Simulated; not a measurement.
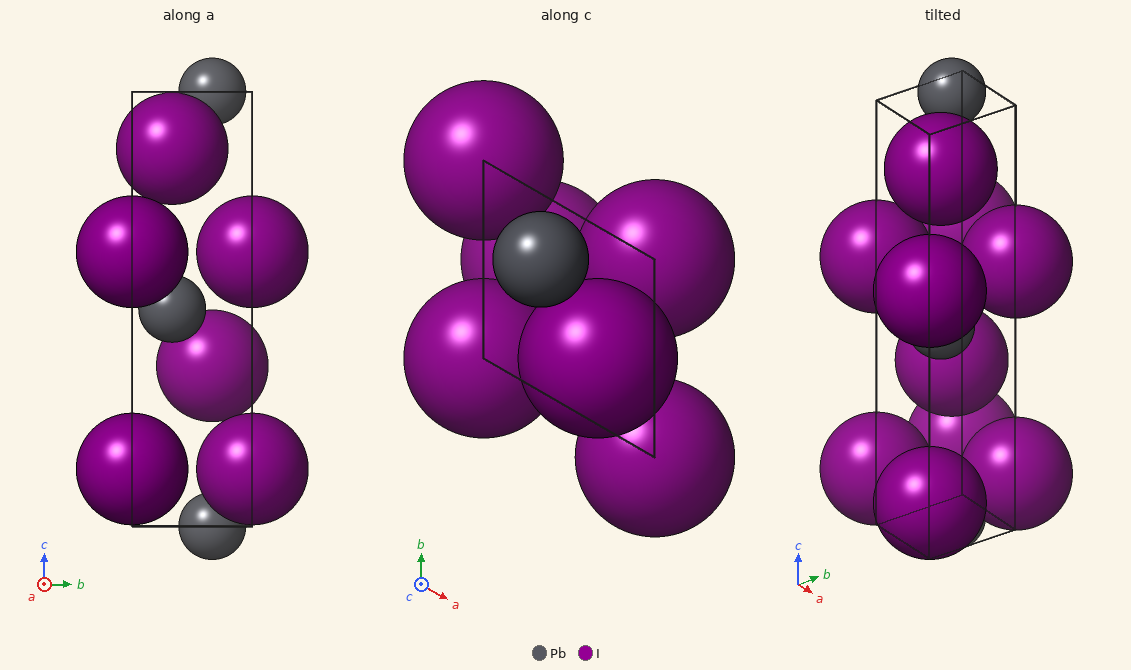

Structure drawing (space-filling), viewed along the a axis, along the c axis and slightly off an axis. The conventional unit cell is outlined; an atom on or near a face, edge or corner is repeated at each equivalent position. Cell: a = 4.539 Å, b = 4.539 Å, c = 14.195 Å, α = 90.00°, β = 90.00°, γ = 120.00°.

- It has the composition PbI₂.
- It belongs to space group P6_3mc (No. 186) and has a primitive hexagonal lattice.
- Counting shared atoms by their share gives 2 Pb, 4 I, or 6 atoms.
- Pb bonds to six I in an octahedral arrangement at about 3.2 Å. Each I atom has three Pb in a trigonal pyramidal arrangement at about 3.2 Å around it.

The cell started as a structure as deposited in the Crystallography Open Database. Earlier steps of the study, as a rule a relaxation of our own, may have changed the cell and positions, so they can lie some per cent off the listed ones. It was run through an electronic-structure code as a DFT input.

The PBEsol phonon run behind this took 2.6 min (wall time) on 4 threads of Intel Xeon 6975P-C (Granite Rapids), with a peak memory of 4.7 GiB. The host was shared, and the program was a development build.
